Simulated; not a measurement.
# TiAl: a failed or faulty run and its cure

System: TiAl (P1, 2 atoms in the cell).
Method of run 1: DFT, PBEsol, plane waves, PAW, Ueff = -5 eV on Ti d, no spin polarisation.

The structure derives from a Materials Project entry. Some settings of this run were made unusual or wrong on purpose. Text and figures count atoms from 1; the logs count them from 0 in places.

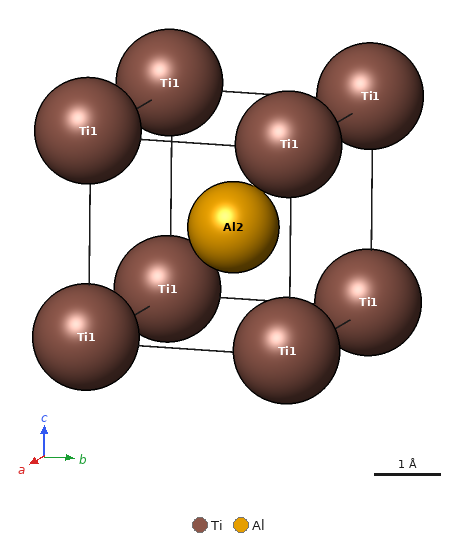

The structure (spheres-only view of the cell of the calculation, seen slightly off an axis; atoms are numbered from 1 in the order of the input).

### Input, run 1
```yaml
crystal:
  lattice:
    - [3.1628079773, -0.2432859787, -0.0386739155]
    - [-0.2432859787, 3.1774397418, 0.0010909958]
    - [-0.0386739155, 0.0010909958, 3.2613298947]
  atoms:
    - { symbol: Ti, position: [-0.0073088633, -0.0166732313, 0.0229628391] }
    - { symbol: Al, position: [0.5073088633, 0.5166732313, 0.4770371609] }
basis:
  ecutwfc: 420
kpoints:
  mp_grid: { grid: [10, 10, 10] }
hamiltonian:
  xc: pbesol
  hubbard: { sites: [{ species: Ti, l: d, u_eff: -5.0 }] }
scf:
  occupations: { method: gaussian, width: 0.15 }
  max_iter: 80
output:
  forces: true
  eigenvalues: true
  stress: true
```

Launched with:
```bash
dft run input.yaml --threads 1 --pin off --max-ram 2560MiB --backend cpu --events-out ev --progress --plain --runs-dir out
```

Hardware: 1 thread of Intel Xeon (Granite Rapids), 192 GiB of memory available, shared host.

### Output, shortened to warnings, some set-up lines, iterations and results (run 1)
```
Basis set: ecut = 420 eV, 641 PW (Γ), exchange–correlation on 48×48×48 points (8 copies of the dense FFT grid, shifted against one another)
Symmetry: 1 space group operations
k-points: 504 of 1000 (time reversal used)
Initial density: superposition of atomic densities (chi_scale 0.1, normalization cell, long waves kept (reshape's long-wave potential 0.00 eV rms))
[...]
SCF iter   1: F=—  HF=-3004.717634 eV  |F-HF|=—  |Δ(HF+E_count)|=         —  Δρ=3.53e-2  dr2=5.75e-1  ethr=3.10e-3  ⟨swp⟩=5.0  Hψ=31326  notcnv=0
SCF iter   2: F=—  HF=-3004.122506 eV  |F-HF|=—  |Δ(HF+E_count)|=   5.95e-1  Δρ=2.21e-2  dr2=1.69e-1  ethr=3.10e-3  ⟨swp⟩=2.0  Hψ=12137  notcnv=0  defer=31
SCF iter   3: F=—  HF=-3004.016153 eV  |F-HF|=—  |Δ(HF+E_count)|=   1.06e-1  Δρ=1.79e-2  dr2=1.44e-1  ethr=1.13e-3  ⟨swp⟩=2.1  Hψ=11729  notcnv=0  defer=33
SCF iter   4: F=—  HF=-3003.975800 eV  |F-HF|=—  |Δ(HF+E_count)|=   4.04e-2  Δρ=5.51e-3  dr2=1.22e-2  ethr=9.60e-4  ⟨swp⟩=2.5  Hψ=10565  notcnv=0  defer=33
SCF iter   5: F=—  HF=-3003.972533 eV  |F-HF|=—  |Δ(HF+E_count)|=   3.27e-3  Δρ=1.12e-3  dr2=4.26e-4  ethr=8.12e-5  ⟨swp⟩=1.2  Hψ=9522  notcnv=0  defer=31
SCF iter   6: F=—  HF=-3003.972365 eV  |F-HF|=—  |Δ(HF+E_count)|=   1.68e-4  Δρ=3.08e-4  dr2=2.60e-5  ethr=2.84e-6  ⟨swp⟩=1.9  Hψ=6827  notcnv=0  defer=31
SCF iter   7: F=—  HF=-3003.972354 eV  |F-HF|=—  |Δ(HF+E_count)|=   1.11e-5  Δρ=8.79e-5  dr2=1.42e-6  ethr=1.73e-7  ⟨swp⟩=2.0  Hψ=6881  notcnv=0  defer=31
SCF iter   8: F=-3003.972353 eV  HF=-3003.972353 eV  |F-HF|=4.48e-8  |Δ(HF+E_count)|=   9.94e-7  Δρ=2.01e-5  dr2=4.98e-8  ethr=6.67e-10  ⟨swp⟩=3.2  Hψ=20699  notcnv=0
SCF 1 converged in 8 iterations: F = -3003.972353 eV  dr2 = 4.98e-8
SCF converged after 8 iterations
Free energy (F): -3003.972353 eV
Harris-Foulkes:  -3003.972353 eV  (|F-HF|=4.48e-8)
Internal energy: -3003.938407 eV  (E = F + TS)
E sigma→0 (E₀):  -3003.955380 eV
Entropy (-TS):   -0.033946 eV (-16.973 meV/atom)
Fermi energy:    10.614706 eV
--- Per-component energies (eV) ---
  E_band       = -163.096610
  E_kinetic    = 297.815940
  E_local      = -1040.802939  (includes V_loc(G=0)·N_el)
  E_nonlocal   = 22.237326
  E_hartree    = 443.942250
  E_xc         = -136.439284
  E_vxc        = -151.102605  (∫ρ·V_xc dr)
  E_hubbard    = -5.393923  (on-site DFT+U / exact-exchange correction)
  E_vhub       = -2.719932  (the Hubbard potential's part of the band-sum identity)
  E_paw        = -1478.807406  (= ΣΔE_a)
  E_vpaw       = -176.410171  (= ΣTr[D̂ρ^β])
  E_aug_tail   = 0.000113  (compensation charges beyond the density's cutoff)
  E_ewald      = -1106.649008
  E_core_change = 0.158523  (= ΣΔE_core)
  E_smearing   = -0.033946  (= −TS)
  E_closure    = 0.000000  (closes the sum)
  Σ components = -3003.972353   (vs F -3003.972353, Δ=0.00e0)
--- Forces (eV/Å), atoms counted from 1 ---
  atom   1  Ti     0.50452610     0.72140799    -0.96540252
  atom   2  Al    -0.50452705    -0.72145255     0.96544147
  max |Σ_I F_I| component: 4.46e-5 eV/Å
--- Stress (GPa, compression-positive) ---
       -5.287636      13.124484       0.729761
       13.124484      -5.407149       0.128175
        0.729760       0.128176      -0.839655
  P = ⅓ Tr σ = -3.8448 GPa (-38.448 kbar)
Occupation matrices written to [file]
```

### What should be changed in this input?

This input holds a deliberate fault: an enormous or negative U (`hamiltonian.hubbard`). Such a U lies far outside the physical range. The program still converged; that alone doesn't make its numbers results for the intended system.

A run of the same system that converges differs from this input as follows (lines with − go, lines with + come):
```diff
-  hubbard: { sites: [{ species: Ti, l: d, u_eff: -5.0 }] }
-  max_iter: 80
```

### Output, shortened to warnings, some set-up lines, iterations and results (run 2)
```
Basis set: ecut = 420 eV, 641 PW (Γ), exchange–correlation on 48×48×48 points (8 copies of the dense FFT grid, shifted against one another)
Symmetry: 1 space group operations
k-points: 504 of 1000 (time reversal used)
Initial density: superposition of atomic densities (neutral atoms: chi_scale 0, normalization atom), corrected by the library's trained network
[...]
SCF iter   1: F=—  HF=-2998.692732 eV  |F-HF|=—  |Δ(HF+E_count)|=         —  Δρ=3.76e-3  dr2=4.90e-3  ethr=1.77e-3  ⟨swp⟩=5.0  Hψ=31174  notcnv=0
SCF iter   2: F=—  HF=-2998.691618 eV  |F-HF|=—  |Δ(HF+E_count)|=   1.11e-3  Δρ=2.27e-3  dr2=2.76e-3  ethr=3.27e-5  ⟨swp⟩=1.0  Hψ=10080  notcnv=0
SCF iter   3: F=—  HF=-2998.690868 eV  |F-HF|=—  |Δ(HF+E_count)|=   7.50e-4  Δρ=3.47e-4  dr2=2.62e-5  ethr=1.84e-5  ⟨swp⟩=2.1  Hψ=7598  notcnv=0
SCF iter   4: F=—  HF=-2998.690858 eV  |F-HF|=—  |Δ(HF+E_count)|=   1.03e-5  Δρ=7.31e-5  dr2=1.39e-6  ethr=1.75e-7  ⟨swp⟩=3.0  Hψ=10063  notcnv=0
SCF iter   5: F=—  HF=-2998.690858 eV  |F-HF|=—  |Δ(HF+E_count)|=   3.46e-7  Δρ=2.19e-5  dr2=1.72e-7  ethr=9.28e-9  ⟨swp⟩=2.3  Hψ=8439  notcnv=0
SCF iter   6: F=-2998.690858 eV  HF=-2998.690858 eV  |F-HF|=4.70e-10  |Δ(HF+E_count)|=   5.11e-8  Δρ=2.46e-6  dr2=1.26e-9  ethr=6.67e-10  ⟨swp⟩=4.2  Hψ=18019  notcnv=0
SCF 1 converged in 6 iterations: F = -2998.690858 eV  dr2 = 1.26e-9
SCF converged after 6 iterations
Free energy (F): -2998.690858 eV
Harris-Foulkes:  -2998.690858 eV  (|F-HF|=4.70e-10)
Internal energy: -2998.662553 eV  (E = F + TS)
E sigma→0 (E₀):  -2998.676705 eV
Entropy (-TS):   -0.028305 eV (-14.152 meV/atom)
Fermi energy:    10.967584 eV
--- Per-component energies (eV) ---
  E_band       = -165.947557
  E_kinetic    = 296.561354
  E_local      = -1033.213221  (includes V_loc(G=0)·N_el)
  E_nonlocal   = 21.022539
  E_hartree    = 437.971158
  E_xc         = -136.510249
  E_vxc        = -151.169283  (∫ρ·V_xc dr)
  E_paw        = -1478.003762  (= ΣΔE_a)
  E_vpaw       = -175.091292  (= ΣTr[D̂ρ^β])
  E_aug_tail   = 0.000112  (compensation charges beyond the density's cutoff)
  E_ewald      = -1106.649008
  E_core_change = 0.158523  (= ΣΔE_core)
  E_smearing   = -0.028305  (= −TS)
  E_closure    = 0.000000  (closes the sum)
  Σ components = -2998.690858   (vs F -2998.690858, Δ=0.00e0)
--- Forces (eV/Å), atoms counted from 1 ---
  atom   1  Ti     0.53445932     0.77987045    -1.04491498
  atom   2  Al    -0.53445283    -0.77986422     1.04490274
  max |Σ_I F_I| component: 1.22e-5 eV/Å
--- Stress (GPa, compression-positive) ---
       -1.196100      12.741673       0.740418
       12.741673      -1.485022       0.146104
        0.740418       0.146104       1.737835
  P = ⅓ Tr σ = -0.3144 GPa (-3.144 kbar)
```

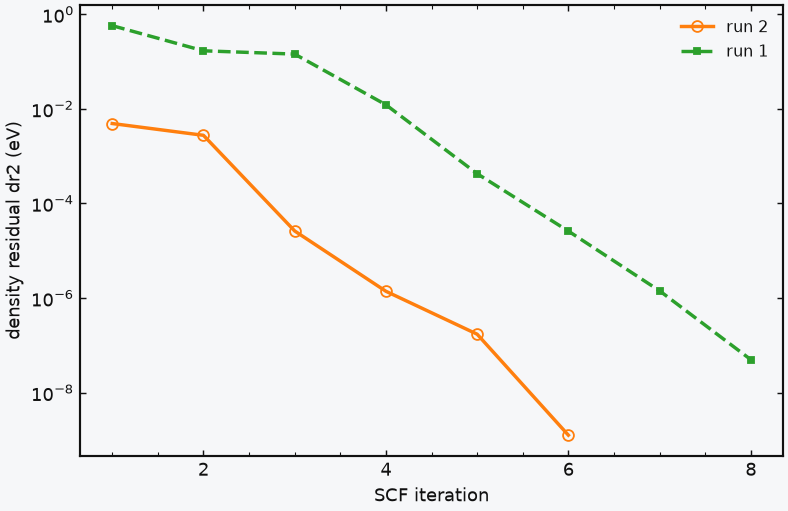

Convergence of the two runs: density residual dr2 against the SCF iteration. Run 2 takes 6 iterations in all, and run 1 takes 8.

### The two runs side by side

| quantity | run 1 | run 2 |
| --- | --- | --- |
| outcome | converged | converged |
| free energy per atom (eV) | −1501.9862 | −1499.3454 |
| energy per atom, smearing taken to zero (eV) | −1501.9777 | −1499.3384 |
| gap on the mesh (eV) | 0.00 | 0.00 |
| pressure (GPa) | −3.84 | −0.31 |
| largest force (eV/Å) | 1.307 | 1.409 |
| SCF iterations | 8 | 6 |
| irreducible k-points | 504 | 504 |
| plane waves at Γ | 641 | 641 |
| wall time (shared host) | 13 s | 7.4 s |

The total energies belong to different models, so their difference says nothing on which is more stable or more accurate. The pressure goes from −3.84 to −0.31 GPa. The largest force goes from 1.307 to 1.409 eV/Å. The SCF takes 6 iterations against 8. On the same kind of shared host run 2 took about 0.57 times as long. The two runs start from different initial densities, which also moves the count.
